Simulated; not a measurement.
## Single-point calculation of Ni2Si

- system: Ni2Si (12 atoms in the cell)
- method: DFT, PBE, plane waves, PAW, no spin polarisation

The structure derives from an entry of the Crystallography Open Database. Figures and captions count atoms from 1; the log counts them from 0 in places.

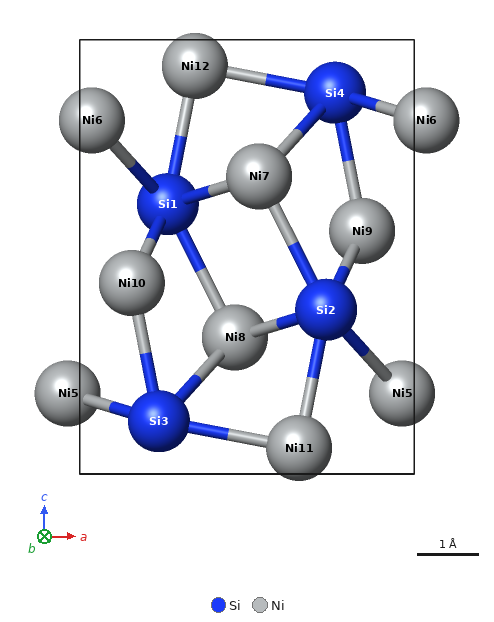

Figure 1. The structure as given in the input (ball-and-stick view of the cell of the calculation, along the b axis; atoms are numbered from 1 in the order of the input). An atom can appear more than once, as a periodic image.

### Input file
```yaml
crystal:
  lattice:
    - [5.4847003537, 0.0, 0.0]
    - [0.0, 3.7341996399, 0.0]
    - [0.0, 0.0, 7.1194160494]
  atoms:
    - { symbol: Si, position: [0.2633019442, 0.75, 0.6216078762] }
    - { symbol: Si, position: [0.7366980558, 0.25, 0.3783921238] }
    - { symbol: Si, position: [0.2366980558, 0.25, 0.1216078762] }
    - { symbol: Si, position: [0.7633019442, 0.75, 0.8783921238] }
    - { symbol: Ni, position: [0.9637102618, 0.75, 0.1854450608] }
    - { symbol: Ni, position: [0.0362897382, 0.25, 0.8145549392] }
    - { symbol: Ni, position: [0.5362897382, 0.25, 0.6854450608] }
    - { symbol: Ni, position: [0.4637102618, 0.75, 0.3145549392] }
    - { symbol: Ni, position: [0.8443036238, 0.75, 0.560019954] }
    - { symbol: Ni, position: [0.1556963762, 0.25, 0.439980046] }
    - { symbol: Ni, position: [0.6556963762, 0.25, 0.060019954] }
    - { symbol: Ni, position: [0.3443036238, 0.75, 0.939980046] }
basis:
  ecutwfc: 420
kpoints:
  mp_grid: { grid: [8, 10, 6] }
hamiltonian:
  xc: pbe
scf:
  occupations: { method: gaussian, width: 0.1 }
  mixing: { algorithm: broyden, beta: 0.9 }
output:
  forces: true
  eigenvalues: true
  stress: true
```

Run on 4 threads of Intel Xeon @ 2.70GHz, 189 GiB of memory available, shared host.

Run as:
```bash
dft run input.yaml --threads 4 --pin off --max-ram 10240MiB --backend cpu --events-out ev --progress --plain --runs-dir out
```

### The program's output
```
Engine: dft, x86_64-unknown-linux-gnu
Pseudopotentials: kind: paw
Pseudopotential: Si, paw, valence charge 4, recommended cutoff 420 eV (normal), Si.paw
Pseudopotential: Ni, paw, valence charge 18, recommended cutoff 420 eV (normal), Ni.paw
Functional definition: PBE
  parameter kappa = 0.804
  parameter beta = 0.06672455060314922
  exchange = pbe_x(kappa = kappa, mu = beta*pi^2/3)
  correlation = pbe_c(beta = beta)
Crystal: 12 atoms, lattice volume = 145.813 Å³
Basis set: ecut = 420 eV, 2837 PW (Γ), exchange–correlation on 80×50×96 points (8 copies of the dense FFT grid, shifted against one another)
Bands: 96, of which v1, the nominal top of the filled ones, is band 80 counted from 1 (79 counted from 0)
Symmetry: 8 space group operations
Space group: Pnma (ITA 62), of the structure as read, at distance tolerance 5.3e-5 Å
k-points: 120 of 480
Non-local potential: Si, projectors of the file, l = 0: 2, l = 1: 2, l = 2: 2
Non-local potential: Ni, projectors of the file, l = 0: 3, l = 1: 2, l = 2: 3, l = 3: 1
PAW form: soft (Blöchl's): semilocal exchange-correlation on the pseudo side does not see the compensation charge
PAW one-centre angular grid: Si, 110 points (default); XC on 64 Gauss nodes
PAW one-centre angular grid: Ni, 590 points (default); XC on 64 Gauss nodes
Initial density: superposition of atomic densities (neutral atoms: chi_scale 0, normalization atom), corrected by the library's trained network
Initial wavefunctions: pseudopotential atomic-orbital guess
Functional: x = pbe(κ = 0.804, μ = 0.2195149727645171), c = pbe(β = 0.06672455060314922)
SCF iter   1: F=—  HF=-49266.974113 eV  |F-HF|=—  |Δ(HF+E_count)|=         —  Δρ=5.19e-3  dr2=1.05e-2  ethr=1.77e-3  ⟨swp⟩=5.0  Hψ=40296  notcnv=0  defer=80
preconditioner: auto → Kerker (q_TF=auto, 2.771 Å⁻¹)  [metal: Δε(μ)=0.005 eV  Ē_g=6.632 eV  σ=0.100 eV  W_gap=0.03  n_scr=52 (ndim 8)  ℏωp=30.1 eV  f_vac=0.000  D(μ)=5.89/eV (n_scr^D=52)]
SCF iter   2: F=—  HF=-49266.973831 eV  |F-HF|=—  |Δ(HF+E_count)|=   2.82e-4  Δρ=3.95e-3  dr2=1.27e-2  ethr=6.56e-6  ⟨swp⟩=2.0  Hψ=23135  notcnv=0  defer=372  κ⁻¹=1.0e0(r=1)
SCF iter   3: F=—  HF=-49266.973029 eV  |F-HF|=—  |Δ(HF+E_count)|=   8.02e-4  Δρ=3.09e-3  dr2=8.92e-3  ethr=6.56e-6  ⟨swp⟩=2.0  Hψ=19988  notcnv=0  defer=372  κ⁻¹=6.2e-2(r=2)
SCF iter   4: F=—  HF=-49266.972369 eV  |F-HF|=—  |Δ(HF+E_count)|=   6.60e-4  Δρ=2.66e-3  dr2=7.86e-3  ethr=5.58e-6  ⟨swp⟩=2.0  Hψ=15034  notcnv=0  defer=372  κ⁻¹=3.5e-2(r=3)
SCF iter   5: F=—  HF=-49266.971829 eV  |F-HF|=—  |Δ(HF+E_count)|=   5.40e-4  Δρ=3.57e-4  dr2=1.38e-4  ethr=4.91e-6  ⟨swp⟩=1.7  Hψ=11396  notcnv=0  defer=372  κ⁻¹=1.1e-3(r=4)
SCF iter   6: F=—  HF=-49266.971816 eV  |F-HF|=—  |Δ(HF+E_count)|=   1.27e-5  Δρ=2.04e-4  dr2=3.76e-5  ethr=8.61e-8  ⟨swp⟩=2.4  Hψ=15858  notcnv=0  defer=372  κ⁻¹=6.0e-5(r=5)
SCF iter   7: F=—  HF=-49266.971828 eV  |F-HF|=—  |Δ(HF+E_count)|=   1.25e-5  Δρ=4.87e-5  dr2=2.09e-6  ethr=2.35e-8  ⟨swp⟩=2.0  Hψ=15190  notcnv=0  defer=372  κ⁻¹=4.3e-6(r=6)
SCF iter   8: F=—  HF=-49266.971828 eV  |F-HF|=—  |Δ(HF+E_count)|=   1.02e-7  Δρ=4.54e-5  dr2=1.87e-6  ethr=1.30e-9  ⟨swp⟩=1.1  Hψ=10558  notcnv=0  defer=372  κ⁻¹=2.8e-7(r=7)
SCF iter   9: F=—  HF=-49266.971828 eV  |F-HF|=—  |Δ(HF+E_count)|=   2.69e-7  Δρ=1.72e-5  dr2=2.72e-7  ethr=1.17e-9  ⟨swp⟩=2.0  Hψ=15248  notcnv=0  defer=372  κ⁻¹=4.9e-8(r=8)
SCF iter  10: F=-49266.971828 eV  HF=-49266.971828 eV  |F-HF|=9.07e-8  |Δ(HF+E_count)|=   2.09e-8  Δρ=9.98e-6  dr2=9.04e-8  ethr=6.25e-11  ⟨swp⟩=8.7  Hψ=43863  notcnv=0
SCF 1 converged in 10 iterations: F = -49266.971828 eV  dr2 = 9.04e-8
  greatest PAW one-centre occupation: 1.001 electrons in one spin orbital (limit 2), on the Ni atom at site 7 (counted from 0), in its partial waves of l = 1
```

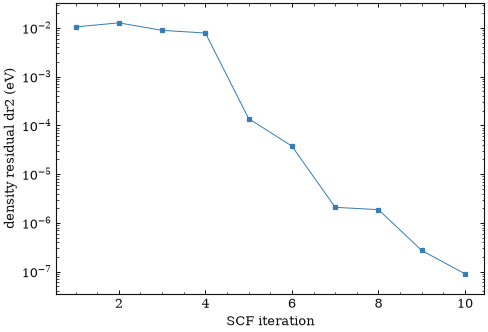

Figure 2. Convergence of the self-consistent field: density residual dr2 against the SCF iteration. The residual falls almost steadily, with no more than small rises.

```
SCF converged after 10 iterations
Stability not checked: this state was not tested for a lower state beside it, because the mixer in use, unlike msr1, does not test its closes by its own steps (another_mixer; see scf.mixing.algorithm and scf.lower_state_search)
Free energy (F): -49266.971828 eV
Harris-Foulkes:  -49266.971828 eV  (|F-HF|=9.07e-8)
Internal energy: -49266.941925 eV  (E = F + TS)
E sigma→0 (E₀):  -49266.956876 eV
Entropy (-TS):   -0.029903 eV (-2.492 meV/atom)
Fermi energy:    15.061627 eV
--- Per-component energies (eV) ---
  E_band       = -2604.572407
  E_kinetic    = 2434.866348
  E_local      = -32914.038519  (includes V_loc(G=0)·N_el)
  E_nonlocal   = 5204.860519
  E_hartree    = 13996.626357
  E_xc         = -900.515313
  E_vxc        = -1063.861082  (∫ρ·V_xc dr)
  E_paw        = -15113.617392  (= ΣΔE_a)
  E_vpaw       = -4259.585045  (= ΣTr[D̂ρ^β])
  E_aug_tail   = 0.004222  (compensation charges beyond the density's cutoff)
  E_ewald      = -21975.128147
  E_smearing   = -0.029903  (= −TS)
  E_closure    = 0.000000  (closes the sum)
  Σ components = -49266.971828   (vs F -49266.971828, Δ=0.00e0)
--- Forces (eV/Å), atoms counted from 1 ---
  atom   1  Si     0.00113870     0.00000000     0.00051269
  atom   2  Si    -0.00113870     0.00000000    -0.00051269
  atom   3  Si    -0.00113870     0.00000000     0.00051269
  atom   4  Si     0.00113870     0.00000000    -0.00051269
  atom   5  Ni    -0.00051139    -0.00000000    -0.00100289
  atom   6  Ni     0.00051139    -0.00000000     0.00100289
  atom   7  Ni     0.00051139    -0.00000000    -0.00100289
  atom   8  Ni    -0.00051139    -0.00000000     0.00100289
  atom   9  Ni    -0.00077086    -0.00000000     0.00153143
  atom  10  Ni     0.00077086     0.00000000    -0.00153143
  atom  11  Ni     0.00077086     0.00000000     0.00153143
  atom  12  Ni    -0.00077086    -0.00000000    -0.00153143
  max |Σ_I F_I| component: 1.73e-17 eV/Å
--- Stress (GPa, compression-positive) ---
      -12.617387       0.000000      -0.000000
        0.000000     -12.651722      -0.000000
       -0.000000      -0.000000     -12.645660
  P = ⅓ Tr σ = -12.6383 GPa (-126.383 kbar)
--- Band table (eV; the first three rows and the last of 120) ---
  k-point 0: bands = ["-88.3848", "-88.3847", "-88.3805", "-88.3805", "-88.1930", "-88.1930", "-88.1919", "-88.1917", "-48.8489", "-48.8486", "-48.8453", "-48.8440", "-48.8028", "-48.8006", "-48.7784", "-48.7767", "-48.7504", "-48.7489", "-48.7262", "-48.7256", "-48.6473", "-48.6468", "-48.6461", "-48.6460", "-48.6081", "-48.6071", "-48.5947", "-48.5944", "-48.5583", "-48.5552", "-48.5535", "-48.5514", "3.2382", "5.6516", "5.7611", "6.7261", "8.6922", "9.2866", "10.1233", "10.2093", "10.6622", "11.0336", "11.2048", "11.3176", "11.3512", "11.3688", "11.3916", "11.8788", "11.9384", "12.1808", "12.1981", "12.2710", "12.3159", "12.3507", "12.4338", "12.6558", "12.7310", "12.7357", "12.8315", "12.8723", "13.1748", "13.2171", "13.2417", "13.3135", "13.3178", "13.4303", "13.5240", "13.5249", "13.5251", "13.5307", "13.5600", "13.5981", "13.7009", "13.8592", "13.9234", "14.0442", "14.0974", "14.1565", "14.2809", "14.5471", "15.2918", "15.4416", "16.9809", "17.8090", "17.8236", "18.0140", "18.8858", "18.9856", "19.0924", "19.1124", "20.0179", "20.0867", "20.8590", "20.8744", "21.3646", "22.2661"]
  k-point 1: bands = ["-88.3848", "-88.3847", "-88.3805", "-88.3805", "-88.1930", "-88.1930", "-88.1919", "-88.1917", "-48.8489", "-48.8486", "-48.8452", "-48.8441", "-48.8027", "-48.8008", "-48.7783", "-48.7768", "-48.7503", "-48.7490", "-48.7261", "-48.7256", "-48.6473", "-48.6468", "-48.6460", "-48.6460", "-48.6080", "-48.6072", "-48.5947", "-48.5944", "-48.5581", "-48.5556", "-48.5533", "-48.5515", "3.3161", "5.0423", "6.3197", "6.7542", "8.7566", "9.3167", "9.9565", "10.2631", "10.5736", "11.0423", "11.2179", "11.2564", "11.3320", "11.3919", "11.5245", "11.8821", "12.0007", "12.1074", "12.1644", "12.1759", "12.3553", "12.3635", "12.4865", "12.6338", "12.6697", "12.6711", "12.8835", "12.9373", "13.1343", "13.1559", "13.2252", "13.2853", "13.3172", "13.4313", "13.4693", "13.5010", "13.5995", "13.6065", "13.6861", "13.6935", "13.7058", "13.8516", "13.9113", "13.9378", "14.0895", "14.2774", "14.3921", "14.4597", "15.3650", "15.4833", "16.3584", "17.0650", "18.4314", "18.6840", "18.8242", "18.9039", "19.0240", "19.1186", "19.8226", "20.3953", "20.9054", "20.9492", "21.3972", "22.2230"]
  k-point 2: bands = ["-88.3848", "-88.3848", "-88.3805", "-88.3805", "-88.1930", "-88.1930", "-88.1918", "-88.1917", "-48.8488", "-48.8487", "-48.8450", "-48.8443", "-48.8023", "-48.8012", "-48.7779", "-48.7771", "-48.7500", "-48.7493", "-48.7260", "-48.7257", "-48.6472", "-48.6470", "-48.6460", "-48.6459", "-48.6078", "-48.6074", "-48.5946", "-48.5944", "-48.5577", "-48.5562", "-48.5528", "-48.5518", "3.5475", "4.4323", "6.7252", "6.8198", "8.9426", "9.5032", "9.6019", "10.3064", "10.4207", "10.9698", "11.0802", "11.2462", "11.3933", "11.5301", "11.6518", "11.7974", "12.0265", "12.0745", "12.1170", "12.1205", "12.3935", "12.4307", "12.4874", "12.5802", "12.5938", "12.6589", "12.9490", "13.0298", "13.0841", "13.0917", "13.1548", "13.2113", "13.3239", "13.4281", "13.4962", "13.5054", "13.6338", "13.7025", "13.7636", "13.7801", "13.7855", "13.8663", "13.8799", "13.9824", "14.0601", "14.1862", "14.3954", "14.8556", "14.8969", "15.9087", "16.2422", "16.2561", "17.9403", "18.2190", "19.0696", "19.1418", "19.1853", "19.3381", "20.2332", "20.9627", "21.1090", "21.2077", "21.7354", "22.1356"]
  k-point 119: bands = ["-88.3826", "-88.3826", "-88.3826", "-88.3826", "-88.1924", "-88.1924", "-88.1924", "-88.1924", "-48.8468", "-48.8468", "-48.8468", "-48.8468", "-48.7942", "-48.7942", "-48.7942", "-48.7942", "-48.7351", "-48.7351", "-48.7351", "-48.7351", "-48.6458", "-48.6458", "-48.6458", "-48.6458", "-48.6008", "-48.6008", "-48.6008", "-48.6008", "-48.5547", "-48.5547", "-48.5547", "-48.5547", "6.3629", "6.3629", "6.3629", "6.3629", "8.6254", "8.6254", "8.6254", "8.6254", "11.1011", "11.1011", "11.1011", "11.1011", "11.5341", "11.5341", "11.5341", "11.5341", "12.0004", "12.0004", "12.0004", "12.0004", "12.4298", "12.4298", "12.4298", "12.4298", "12.6081", "12.6081", "12.6081", "12.6081", "13.0706", "13.0706", "13.0706", "13.0706", "13.3425", "13.3425", "13.3425", "13.3425", "13.5192", "13.5192", "13.5192", "13.5192", "13.8368", "13.8368", "13.8368", "13.8368", "14.2511", "14.2511", "14.2511", "14.2511", "15.6530", "15.6530", "15.6530", "15.6530", "17.4671", "17.4671", "17.4671", "17.4671", "19.0353", "19.0353", "19.0353", "19.0353", "20.7143", "20.7143", "20.7143", "20.7143"]
```

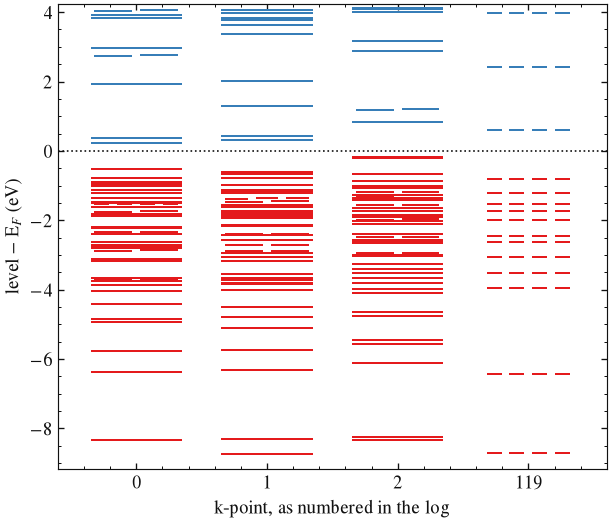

Figure 3. Kohn–Sham levels near the Fermi level (dotted) at the few k-points that the log prints; levels within 0.02 eV of each other stand side by side. The system is metallic on the full mesh.

### Summary

| quantity | value |
| --- | --- |
| outcome | converged |
| space group (tolerance 0.01 Å) | Pnma (62) |
| electrons treated | 160 |
| free energy | −49266.9718 eV |
| Fermi energy | 15.062 eV |
| gap on the k-point mesh | none (metallic) |
| pressure | −12.64 GPa |
| largest force (length of the vector) | 0.002 eV/Å |
| wall time | 24 s (CPU time 92 s) |
| peak memory | 1.4 GiB |

### Remarks

Settings noted for this run: scf.mixing.algorithm set to broyden; scf.mixing.beta set to 0.9. The run has no spin polarisation, so a magnetic state may lie lower. The cell is under a tension of 12.6 GPa at this level, so it is not at its volume of zero pressure.
